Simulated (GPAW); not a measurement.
# ZnCu (Pm-3m) in GPAW: notebook

One crystal, ZnCu, is run at these levels: PBE+D3(BJ), vdW-DF-cx, r2SCAN; tasks: phonons, elastic constants.

All numbers are computed with GPAW 26.7.0; they aren't measurements. Logs are shortened: lines on timing, memory, paths and dates and some standing lists are left out, and cuts for length are marked. The log counts tension as positive stress, the text compression.

## Step 1: The crystal as given

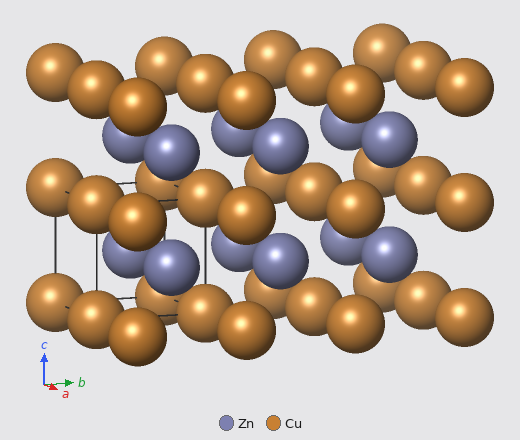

The structure, seen slightly off an axis (zinc blue, copper orange).

## Step 2: Phonons, PBE+D3(BJ)

Contents of run.py:

```python
import json
import numpy as np
from ase import Atoms
from ase.calculators.mixing import SumCalculator
from ase.constraints import FixSymmetry
from ase.io import read, write
from ase.optimize import BFGS
from dftd3.ase import DFTD3
from phonopy import Phonopy
from phonopy.structure.atoms import PhonopyAtoms
from gpaw import GPAW, PW

atoms = read('ZnCu.cif')

calc = GPAW(mode=PW(600),
            xc='PBE',
            kpts={'size': (9, 9, 9), 'gamma': True},
            occupations={'name': 'fermi-dirac', 'width': 0.05},
            nbands=22,
            convergence={'density': 1e-06, 'eigenstates': 1e-09},
            maxiter=150,
            txt='gpaw.txt')
atoms.calc = SumCalculator([calc, DFTD3(method='pbe', damping='d3bj')])
atoms.set_constraint(FixSymmetry(atoms))
BFGS(atoms, trajectory='relax.traj', logfile='-').run(fmax=0.005, steps=40)
atoms.set_constraint()
energy = atoms.get_potential_energy()
forces = atoms.get_forces()
stress = atoms.get_stress()
calc.write('gs.gpw')
write('result.traj', atoms)
print('Cell:', atoms.cell.cellpar().round(4))
print(atoms.get_scaled_positions().round(5))

def force_constants(scale):
    unit = PhonopyAtoms(symbols=atoms.get_chemical_symbols(), cell=atoms.cell[:] * scale**(1 / 3),
                        scaled_positions=atoms.get_scaled_positions())
    ph = Phonopy(unit, supercell_matrix=np.diag([1, 1, 1]), primitive_matrix=np.eye(3), symprec=1e-4)
    ph.generate_displacements(distance=0.02)
    forces = []
    for i, sc in enumerate(ph.supercells_with_displacements):
        a = Atoms(sc.symbols, cell=sc.cell, scaled_positions=sc.scaled_positions, pbc=True)
        c = GPAW(mode=PW(600),
                 xc='PBE',
                 kpts={'size': (9, 9, 9), 'gamma': True},
                 occupations={'name': 'fermi-dirac', 'width': 0.05},
                 nbands=22,
                 convergence={'density': 1e-06, 'eigenstates': 1e-09},
                 maxiter=150,
                 txt=f'disp-{scale:.3f}-{i:02d}.txt')
        a.calc = SumCalculator([c, DFTD3(method='pbe', damping='d3bj')])
        f = a.get_forces()
        forces.append(f - f.mean(axis=0))
        print(f'displacement {i}: drift', f.mean(axis=0).round(5), flush=True)
    ph.forces = forces
    ph.produce_force_constants()
    ph.symmetrize_force_constants()
    return ph

qpoints = [[0.0, 0.0, 0.0]]
results = {}
for scale in [1.0]:
    ph = force_constants(scale)
    ph.run_qpoints(qpoints)
    nu = ph.qpoints.frequencies * 33.35641  # THz to cm^-1
    results[f'{scale:.3f}'] = nu.tolist()
    for qp, f in zip(qpoints, nu):
        print(scale, np.round(qp, 4), f.round(2))
json.dump(results, open('phonons.json', 'w'))
```

Contents of ZnCu.cif:

```cif
data_ZnCu
_cell_length_a 2.94500000
_cell_length_b 2.94500000
_cell_length_c 2.94500000
_cell_angle_alpha 90.00000000
_cell_angle_beta 90.00000000
_cell_angle_gamma 90.00000000
_space_group_name_H-M_alt 'Pm-3m'
_space_group_name_Hall '-P 4 2 3'
_space_group_IT_number 221
loop_
_space_group_symop_operation_xyz
'x,y,z'
'-x,-y,-z'
'-y,x,z'
'y,-x,-z'
'-x,-y,z'
'x,y,-z'
'y,-x,z'
'-y,x,-z'
'x,-y,-z'
'-x,y,z'
'-y,-x,-z'
'y,x,z'
'-x,y,-z'
'x,-y,z'
'y,x,-z'
'-y,-x,z'
'z,x,y'
'-z,-x,-y'
'z,-y,x'
'-z,y,-x'
'z,-x,-y'
'-z,x,y'
'z,y,-x'
'-z,-y,x'
'-z,x,-y'
'z,-x,y'
'-z,-y,-x'
'z,y,x'
'-z,-x,y'
'z,x,-y'
'-z,y,x'
'z,-y,-x'
'y,z,x'
'-y,-z,-x'
'x,z,-y'
'-x,-z,y'
'-y,z,-x'
'y,-z,x'
'-x,z,y'
'x,-z,-y'
'-y,-z,x'
'y,z,-x'
'-x,-z,-y'
'x,z,y'
'y,-z,-x'
'-y,z,x'
'x,-z,y'
'-x,z,-y'
loop_
_atom_site_label
_atom_site_type_symbol
_atom_site_symmetry_multiplicity
_atom_site_Wyckoff_symbol
_atom_site_fract_x
_atom_site_fract_y
_atom_site_fract_z
_atom_site_occupancy
Zn1 Zn 1 b 0.5000000000 0.5000000000 0.5000000000 1
Cu1 Cu 1 a 0.0000000000 0.0000000000 0.0000000000 1
```

Potentials or basis: GPAW PAW data sets (gpaw-data 1.2.1), pw.

The run is started by

```console
$ OMP_NUM_THREADS=1 python run.py
```

gpaw.txt:

```text
__  _  _
 | _ |_)|_||  |
 |__||  | ||/\| - 26.7.0

Input parameters:
  mode=PW(ecut=600.0),
  convergence={'density': 1e-06, 'eigenstates': 1e-09},
  kpts=MonkhorstPack(size=(9, 9, 9), gamma=True),
  maxiter=150,
  nbands=22,
  occupations=Occupations(name='fermi-dirac', width=0.05),
  xc=XC(name='PBE')

Diagonalizing LCAO Hamiltonian
Converting LCAO to pw mode
   .------.
  /|      |
 * |      |
 | | Zn   |
 | .------.
 |/      /
 Cu-----*

Atoms  # Å, Bohr magnetons
|   | symbol |        x |        y |        z |    initial magnetic moments |
|---|--------|----------|----------|----------|-----------------------------|
| 0 |     Zn | 1.472500 | 1.472500 | 1.472500 | ( 0.0000,  0.0000,  0.0000) |
| 1 |     Cu | 0.000000 | 0.000000 | 0.000000 | ( 0.0000,  0.0000,  0.0000) |

Unit cell  # Å
| periodic |        x |        y |        z |  lengths |    angles |
|----------|----------|----------|----------|----------|-----------|
|      yes | 2.945000 | 0.000000 | 0.000000 | 2.945000 | 90.000000 |
|      yes | 0.000000 | 2.945000 | 0.000000 | 2.945000 | 90.000000 |
|      yes | 0.000000 | 0.000000 | 2.945000 | 2.945000 | 90.000000 |

Number of symmetries: 48
Symmetry operations  # r_c * U_cc + t_c -> r_c
|    | kind |            matrix            |
|----|------|------------------------------|
|  0 |  E   |  1, 0, 0,  0, 1, 0,  0, 0, 1 |
|  1 |  σ   |  1, 0, 0,  0, 1, 0,  0, 0,-1 |
|  2 |  σ   |  1, 0, 0,  0, 0, 1,  0, 1, 0 |
|  3 |  C4  |  1, 0, 0,  0, 0, 1,  0,-1, 0 |
|  4 |  C4  |  1, 0, 0,  0, 0,-1,  0, 1, 0 |
|  5 |  σ   |  1, 0, 0,  0, 0,-1,  0,-1, 0 |
|  6 |  σ   |  1, 0, 0,  0,-1, 0,  0, 0, 1 |
|  7 |  C2  |  1, 0, 0,  0,-1, 0,  0, 0,-1 |
|  8 |  σ   |  0, 1, 0,  1, 0, 0,  0, 0, 1 |
|  9 |  C2  |  0, 1, 0,  1, 0, 0,  0, 0,-1 |
| 10 |  C3  |  0, 1, 0,  0, 0, 1,  1, 0, 0 |
| 11 |  S6  |  0, 1, 0,  0, 0, 1, -1, 0, 0 |
| 12 |  S6  |  0, 1, 0,  0, 0,-1,  1, 0, 0 |
| 13 |  C3  |  0, 1, 0,  0, 0,-1, -1, 0, 0 |
| 14 |  C4  |  0, 1, 0, -1, 0, 0,  0, 0, 1 |
| 15 |  S4  |  0, 1, 0, -1, 0, 0,  0, 0,-1 |
| 16 |  C3  |  0, 0, 1,  1, 0, 0,  0, 1, 0 |
| 17 |  S6  |  0, 0, 1,  1, 0, 0,  0,-1, 0 |
| 18 |  σ   |  0, 0, 1,  0, 1, 0,  1, 0, 0 |
| 19 |  C4  |  0, 0, 1,  0, 1, 0, -1, 0, 0 |
| 20 |  C2  |  0, 0, 1,  0,-1, 0,  1, 0, 0 |
| 21 |  S4  |  0, 0, 1,  0,-1, 0, -1, 0, 0 |
| 22 |  S6  |  0, 0, 1, -1, 0, 0,  0, 1, 0 |
| 23 |  C3  |  0, 0, 1, -1, 0, 0,  0,-1, 0 |
| 24 |  S6  |  0, 0,-1,  1, 0, 0,  0, 1, 0 |
| 25 |  C3  |  0, 0,-1,  1, 0, 0,  0,-1, 0 |
| 26 |  C4  |  0, 0,-1,  0, 1, 0,  1, 0, 0 |
| 27 |  σ   |  0, 0,-1,  0, 1, 0, -1, 0, 0 |
| 28 |  S4  |  0, 0,-1,  0,-1, 0,  1, 0, 0 |
| 29 |  C2  |  0, 0,-1,  0,-1, 0, -1, 0, 0 |
| 30 |  C3  |  0, 0,-1, -1, 0, 0,  0, 1, 0 |
| 31 |  S6  |  0, 0,-1, -1, 0, 0,  0,-1, 0 |
| 32 |  C4  |  0,-1, 0,  1, 0, 0,  0, 0, 1 |
| 33 |  S4  |  0,-1, 0,  1, 0, 0,  0, 0,-1 |
| 34 |  S6  |  0,-1, 0,  0, 0, 1,  1, 0, 0 |
| 35 |  C3  |  0,-1, 0,  0, 0, 1, -1, 0, 0 |
| 36 |  C3  |  0,-1, 0,  0, 0,-1,  1, 0, 0 |
| 37 |  S6  |  0,-1, 0,  0, 0,-1, -1, 0, 0 |
| 38 |  σ   |  0,-1, 0, -1, 0, 0,  0, 0, 1 |
| 39 |  C2  |  0,-1, 0, -1, 0, 0,  0, 0,-1 |
| 40 |  σ   | -1, 0, 0,  0, 1, 0,  0, 0, 1 |
| 41 |  C2  | -1, 0, 0,  0, 1, 0,  0, 0,-1 |
| 42 |  C2  | -1, 0, 0,  0, 0, 1,  0, 1, 0 |
| 43 |  S4  | -1, 0, 0,  0, 0, 1,  0,-1, 0 |
| 44 |  S4  | -1, 0, 0,  0, 0,-1,  0, 1, 0 |
[... 69 lines left out ...]
    |   3d | 10.000 |     -10.142 |    1.180 |
    |    s |        |      21.234 |    1.286 |
    |    p |        |      26.095 |    1.270 |
    |    d |        |      17.070 |    1.180 |

    Using partial waves for Zn as LCAO basis

  Cu:
    name:    Copper
    Z:       29.0
    valence: 11
    core:    18
    charge:  0.0  # [|e|]
    compensation charges:
      type: gauss
      rc: 0.33  # [Å]
      lmax: 2
    cutoffs:
      filter: 2.06  # [Å]
      core: 2.43  # [Å]
    projectors
    | kind |    occ | energy [eV] | rcut [Å] |
    |------|--------|-------------|----------|
    |   4s |  1.000 |      -4.609 |    1.164 |
    |   4p |  0.000 |      -0.698 |    1.164 |
    |   3d | 10.000 |      -5.039 |    1.058 |
    |    s |        |      22.603 |    1.164 |
    |    p |        |      26.513 |    1.164 |
    |    d |        |      22.172 |    1.058 |

    Using partial waves for Cu as LCAO basis

Reference energy: -93882.778494  # eV

eigensolver:
  PPCG
  Converge bands: occupied
  niter=2

density mixing:
  MSR1-Mixer
  Pratt-step length: 0.05
  Maximum mixing coefficient: 0.75
  Old densities: 10
  SVD Regularization: 0.005
  Good broyden scale: 1.0
  Trust region scale: 1.0
  Backstep threshold: 4.0
  History deletion threshold: 6.0
  Fourier metric: weight=20.0, sigma=0.015

occupation numbers:
  Fermi-Dirac:
    width: 0.0500  # eV

poisson solver:
  ecut: 4800.0  # eV

xc functional:
  name: PBE with 2 nearest neighbor stencil

convergence criteria:
- Maximum integral of absolute [dens]ity change: 1e-06 electrons / valence electron
- Maximum integral of absolute [eigenst]ate change: 1e-09 eV^2 / valence electron
- Maximum [total energy] change in last 3 cyles: 0.0005 eV / valence electron
maximum number of iterations: 150

SCF iterations
|iter     | |      energy | eigst |  dens |
|---------|-|-------------|-------|-------|
|iter:   1| |   -6.155092 | +0.07 |       |
|iter:   2| |   -5.637154 | -2.54 | -1.06 |
|iter:   3| |   -5.077519 | -1.86 | -1.17 |
|iter:   4| |   -5.046846 | -2.73 | -1.60 |
|iter:   5| |   -5.041084 | -3.39 | -1.86 |
|iter:   6| |   -5.041046c| -3.54 | -2.28 |
|iter:   7| |   -5.041081c| -5.59 | -3.44 |
|iter:   8| |   -5.041109c| -5.48 | -3.76 |
|iter:   9| |   -5.041111c| -6.94 | -4.40 |
|iter:  10| |   -5.041111c| -7.51 | -4.57 |
|iter:  11| |   -5.041111c| -9.32c| -5.39 |
|iter:  12| |   -5.041111c|-10.38c| -6.08c|

Converged in 12 steps
Energy contributions relative to reference atoms: (reference = -93882.778494)

Energy contributions:
  Kinetic:         -12.435552
  Coulomb:          11.792692
  Zero:              0.014242
  External:          0.000000
  Xc:               -4.410371
  Entropy:          -0.004244
  Spinorbit:         0.000000
  ----------------------------
  Free energy:      -5.043233
  Extrapolated:     -5.041111

dipole moment: (-6.408594, -6.408594, -6.408594)  # |e|*Ang

Fermi level: 7.936
Eigenvalues  # (at kpt = [0.000, 0.000, 0.000])
| band index |      eig [eV] | occ [0-2] |
|------------|---------------|-----------|
|          0 |        -2.471 |     2.000 |
|        ... |               |           |
|          3 |         0.755 |     2.000 |
|          4 |         0.755 |     2.000 |
|          5 |         0.755 |     2.000 |
|          6 |         4.297 |     2.000 |
|          7 |         4.297 |     2.000 |
|          8 |         5.148 |     2.000 |
[... 8 lines left out ...]
|         17 |        31.314 |     0.000 |
|         18 |        31.314 |     0.000 |
|        ... |               |           |
|         21 |        32.467 |     0.000 |

No gap
No difference between direct/indirect transitions

Forces  # eV/Ang
|       x |       y |        z |
|---------|---------|----------|
| 0.00000 | 0.00000 | -0.00000 |  # Zn   0
| 0.00000 | 0.00000 | -0.00000 |  # Cu   1

Stress tensor  # eV/Ang^3
|         x |         y |         z |
|-----------|-----------|-----------|
| -0.017837 | -0.000000 |  0.000000 |
| -0.000000 | -0.017837 |  0.000000 |
|  0.000000 |  0.000000 | -0.017837 |

# Writing to gs.gpw (mode='')
```

Run time: 70 s. Hardware: 1 thread of Arm Neoverse V2, shared host; peak memory 0.24 GiB.

Results:

| Quantity | Value |
| --- | --- |
| Free energy | -6.0565 eV |
| Pressure after relaxing | -3.8 GPa |
| Band gap on the k mesh | none (metal or under the smearing width) |
| Highest phonon frequency at Γ | 203 cm⁻¹ |
| Dispersion energy per atom | -0.507 eV |

Final structure:
```xyz
2
Lattice="2.9450 0.0000 0.0000 0.0000 2.9450 0.0000 0.0000 0.0000 2.9450" Properties=species:S:1:pos:R:3 pbc="T T T"
Zn    1.4725    1.4725    1.4725
Cu    0.0000    0.0000    0.0000
```

Phonon frequencies in cm⁻¹ (negative: imaginary):
```csv
q point,frequencies
"(0.000, 0.000, 0.000)",0 0 0 203 203 203
```

Caveat: the cell is more than 3 GPa from zero pressure, which shifts response properties.

(Part 1 of 2 ends here.)
